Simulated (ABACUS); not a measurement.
**Energy of TbN along an even scaling of the cell**

System: TbN (Fm-3m, 2 atoms in the cell).
Method: Kohn-Sham DFT of a periodic cell, PBE, PseudoDojo NC SR 0.4.1 PBE standard, lanthanides 3+ (f in core), spin-polarised (ABACUS 3.10.1).

The 7 runs differ only in the geometry, by an even scaling of the cell at fixed fractional positions. The structure derives from an entry of the Crystallography Open Database.

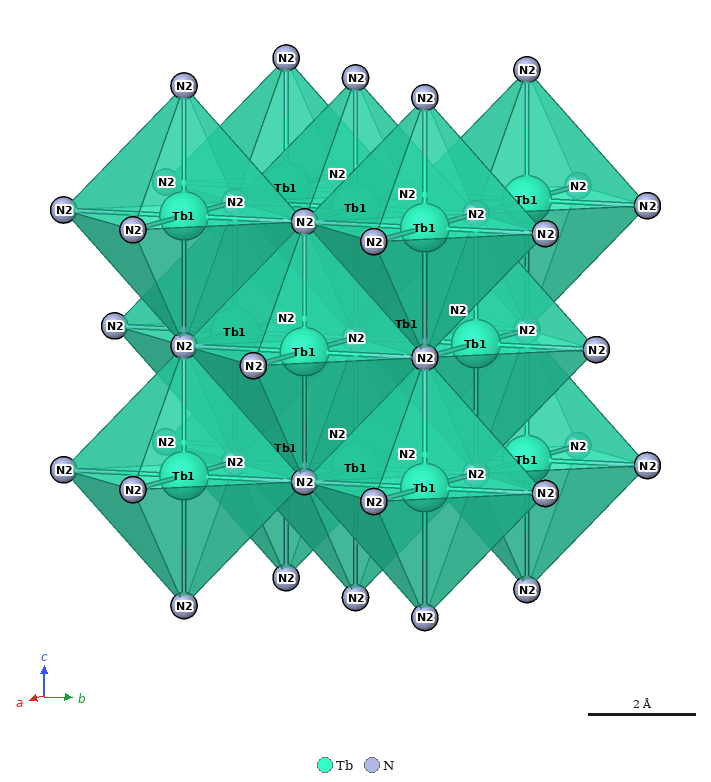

Figure 1. The structure of run 4 (polyhedral view of the cell 4 times as large as that of the calculation, set on its symmetry axes, seen slightly off an axis; polyhedra are completed across the faces of the cell; atoms are numbered from 1 in the order of the input).

## Input file of run 4
```
INPUT_PARAMETERS
suffix              TbN
calculation         scf
basis_type          pw
pseudo_dir          ./
symmetry            1
dft_functional      pbe
ecutwfc             84
pseudo_rcut         10
nspin               2
nbands              12
ks_solver           dav
smearing_method     fd
smearing_sigma      0.00367493
scf_thr             1e-08
scf_nmax            100
mixing_type         broyden
mixing_beta         0.4
cal_force           1
cal_stress          1
kpar                4
```

## File STRU of run 4
```
ATOMIC_SPECIES
Tb 158.9254 Tb.upf
N 14.0070 N.upf

LATTICE_CONSTANT
1.8897261246

LATTICE_VECTORS
0.0000000000 2.4665000000 2.4665000000
2.4665000000 0.0000000000 2.4665000000
2.4665000000 2.4665000000 0.0000000000

ATOMIC_POSITIONS
Direct

Tb
0.0
1
0.0000000000 0.0000000000 0.0000000000 1 1 1 mag 0

N
0.0
1
0.5000000000 0.5000000000 0.5000000000 1 1 1 mag 0
```

## File KPT of run 4
```
K_POINTS
0
Gamma
9 9 9 0 0 0
```

Command:
```bash
OMP_NUM_THREADS=1 mpirun -np 4 abacus > log
```

Run 5 differs from it as follows:
```diff
-0.0000000000 2.4665000000 2.4665000000
-2.4665000000 0.0000000000 2.4665000000
-2.4665000000 2.4665000000 0.0000000000
+0.0000000000 2.4828349131 2.4828349131
+2.4828349131 0.0000000000 2.4828349131
+2.4828349131 2.4828349131 0.0000000000
```

## Results, with one run withheld

```csv
run,volume per atom (Å³),"free energy per atom, from the lowest run given (meV)",pressure (GPa)
1,14.105,29.60,11.13
2,14.405,12.65,7.02
3,14.705,3.02,3.31
4,15.005,0.00,−0.03
5,15.305,?,?
6,15.605,11.20,−5.76
7,15.906,24.31,−8.21
```

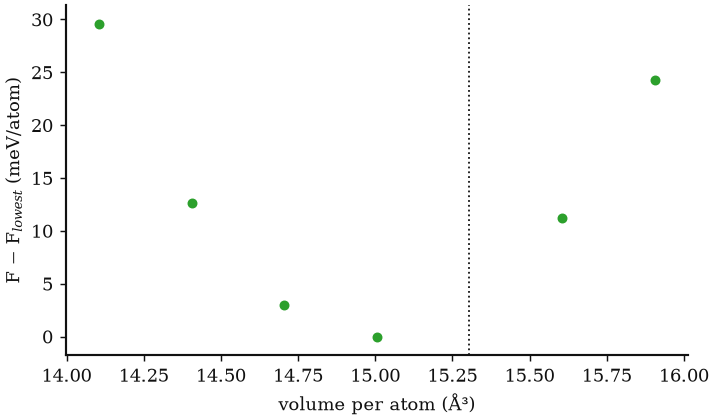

Figure 2. Free energy per atom of the runs given; the dotted line marks run 5.

Estimate the energy of run 5 from the others.

A cubic polynomial in V^(−2/3) (the Birch–Murnaghan form), fitted to the 6 runs given, misses them by at most 0.01 meV per atom. With x = V^(−2/3) − 0.16491 Å⁻², it reads F = 0.16827 + 632.36 x + 6.1892e+05 x² + 5.4985e+05 x³ (meV per atom). At run 5 it gives 2.93 meV per atom, and the run itself gives 2.92. The slope of the fit gives a pressure −dF/dV of −3.04 GPa there, and the run prints −3.05 GPa. The fit has its minimum at 15.002 Å³ per atom, where V d²F/dV² gives 159 GPa: the bulk modulus at this level, since symmetry fixes the shape and the positions.

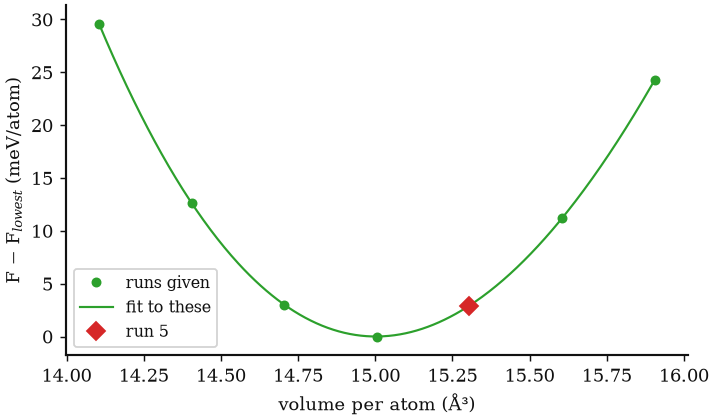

Figure 3. The fit and the withheld run.

## Some lines of the output (run 5)
```
[...]
 E_Fermi        0.8889153027         12.0943131556
 E_Fermi        0.8920252500         12.1366261595
 E_Fermi        0.8931197658         12.1515178112
 E_Fermi        0.8929249593         12.1488673332
 E_Fermi        0.8933830344         12.1550997644
 E_Fermi        0.8934010982         12.1553455354
 E_Fermi        0.8934312699         12.1557560424
 E_Fermi        0.8934373221         12.1558383869
 E_KS(sigma->0) -106.2869892354      -1446.1086768663
 E_Fermi        0.8934342842         12.1557970539
 final etot is -1446.1090065 eV
 EFERMI = 12.155797054 eV
 TOTAL-PRESSURE: -30.470947 KBAR
 !FINAL_ETOT_IS -1446.1090064755703679 eV
```

Notes: Points of doubt noted for this run: f electrons in core.

Time and hardware: 7 timed runs behind this (PBE equation of state; inputs of 2 atoms) needed 5.4 to 6 s of wall time each (median 5.9 s), on 4 MPI ranks of AMD EPYC 9R45 (Zen 5). The hosts were shared, so the times are rough.
